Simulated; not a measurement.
# Calculations on Ga

Part 1: Vibrations

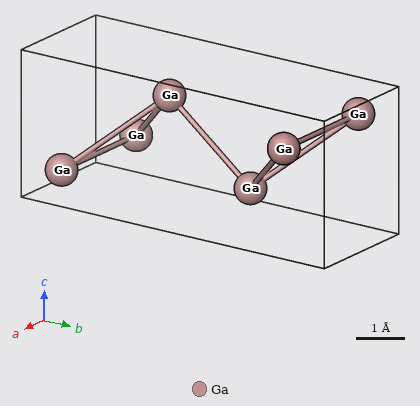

Phonons of a crystal of Ga at 0.98 times its rest volume, space group Cmcm (No. 63), at the zone centre. Style: ball-and-stick. Shown: the conventional cell (2 times the calculation's cell), from a free direction. Lengths and directions refer to the drawn axes.

Method: DFT LDA, scalar-relativistic, plane waves, PAW.

Input file:
```yaml
crystal:
  lattice:
    - [1.3410468443, -3.8856578673, 0.0]
    - [1.3410468443, 3.8856578673, 0.0]
    - [0.0, 0.0, 3.2609892135]
  atoms:
    - { symbol: Ga, position: [0.8664398721, 0.1335601279, 0.25] }
    - { symbol: Ga, position: [0.1335601279, 0.8664398721, 0.75] }
basis:
  ecutwfc: 420
kpoints:
  mp_grid: { grid: [16, 16, 14] }
hamiltonian:
  xc: lda
scf:
  occupations: { method: fermi_dirac, width: 0.15 }
output:
  eigenvalues: true
phonons:
  method: dfpt
  eigenvectors: true
```

Launched with:
```bash
dft run input.yaml --threads 1 --pin off --max-ram 3072MiB --backend cpu --events-out ev --progress --plain --runs-dir out
```

The frequencies depend somewhat on the k-mesh and the smearing.

Question: List the optical modes.

Answer: The calculation's cell holds 2 atoms, so there are 3 optical modes, in 3 levels. The optical modes span B₁g + B₃g + A_g. No level is unstable.

```csv
level,symmetry,frequency (cm⁻¹),activity
1,B₁g,49,Raman-active
2,B₃g,129,Raman-active
3,A_g,202,Raman-active
```

The modes drawn as arrows:

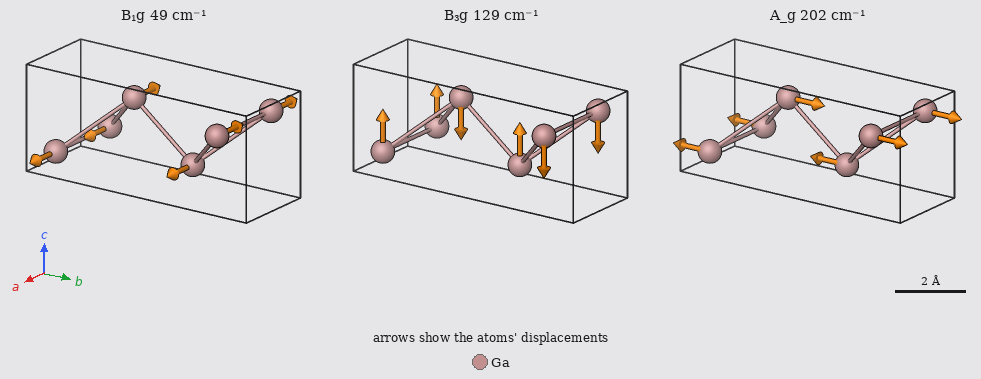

Part 2: One mode

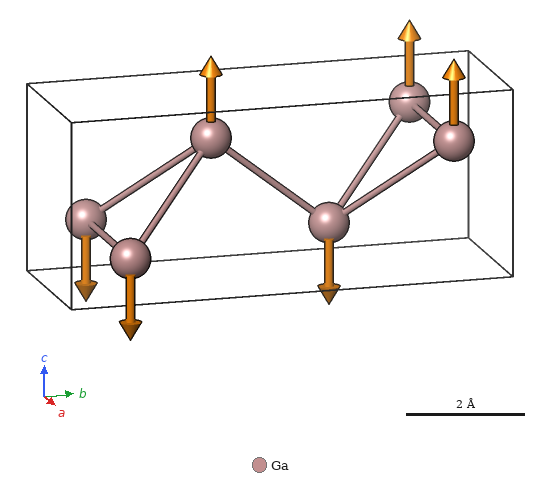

One vibrational mode of a crystal of Ga at the zone centre. Displacements are drawn as orange arrows; their common scale and sign are arbitrary. The picture is a ball-and-stick view of the conventional cell (2 times the calculation's cell), seen slightly off an axis. Lengths and directions refer to the drawn axes.

The calculation used DFT LDA, scalar-relativistic, plane waves, PAW.

The input:
```yaml
crystal:
  lattice:
    - [1.3501914553, -3.906978313, 0.0]
    - [1.3501914553, 3.906978313, 0.0]
    - [0.0, 0.0, 3.286967709]
  atoms:
    - { symbol: Ga, position: [0.8663570317, 0.1336429683, 0.25] }
    - { symbol: Ga, position: [0.1336429683, 0.8663570317, 0.75] }
basis:
  ecutwfc: 420
kpoints:
  mp_grid: { grid: [16, 16, 14] }
hamiltonian:
  xc: lda
scf:
  occupations: { method: fermi_dirac, width: 0.15 }
output:
  eigenvalues: true
phonons:
  method: dfpt
  eigenvectors: true
```

Run as
```bash
dft run input.yaml --threads 1 --pin off --max-ram 3072MiB --backend cpu --events-out ev --progress --plain --runs-dir out
```

The frequencies depend somewhat on the k-mesh and the smearing.

Give the symmetry, activity and frequency of this mode.

This is the B₃g mode at 124 cm⁻¹, optical level 2 of 3, counted from below, Raman-active by symmetry. All motion is along c; atoms of one kind move against one another, with no net shift of their sublattice.

Part 3: Softest mode

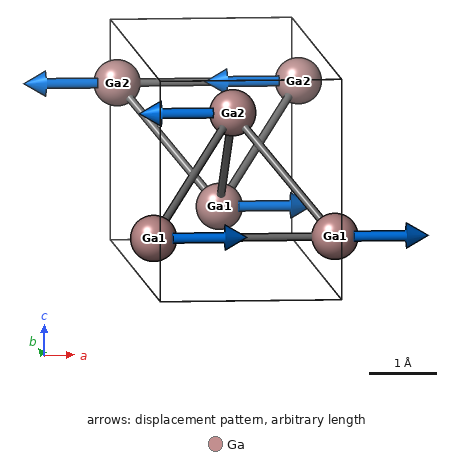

The lowest optical mode of a crystal of Ga at 1.02 times its rest volume, space group Cmcm (No. 63), at the zone centre. Displacements are drawn as blue arrows; their common scale and sign are arbitrary. A ball-and-stick model of the conventional cell (2 times the calculation's cell), seen from a free direction. Lengths and directions refer to the drawn axes.

Computed with DFT LDA, scalar-relativistic, plane waves, PAW.

Input file:
```yaml
crystal:
  lattice:
    - [1.3590764886, -3.9284028059, 0.0]
    - [1.3590764886, 3.9284028059, 0.0]
    - [0.0, 0.0, 3.312623307]
  atoms:
    - { symbol: Ga, position: [0.8662791177, 0.1337208823, 0.25] }
    - { symbol: Ga, position: [0.1337208823, 0.8662791177, 0.75] }
basis:
  ecutwfc: 420
kpoints:
  mp_grid: { grid: [16, 16, 14] }
hamiltonian:
  xc: lda
scf:
  occupations: { method: fermi_dirac, width: 0.15 }
output:
  eigenvalues: true
phonons:
  method: dfpt
  eigenvectors: true
```

Command:
```bash
dft run input.yaml --threads 1 --pin off --max-ram 3072MiB --backend cpu --events-out ev --progress --plain --runs-dir out
```

The frequencies depend somewhat on the k-mesh and the smearing.

Q: Is this crystal at a minimum with respect to the drawn distortion?

A: Yes: this softest mode has a real frequency, and so have all others here. That speaks for this wave vector alone: the rest of the zone isn't judged here. This is the B₁g mode at 1.33 THz, the lowest optical level, Raman-active by symmetry. All motion is along a; atoms of one kind move against one another, with no net shift of their sublattice.

Timing: 3 timed runs behind this (LDA phonon) needed 2.6 to 2.7 min of wall time each, on one thread of Arm Neoverse V1. The hosts were shared, so the times are rough. The program was a development build.
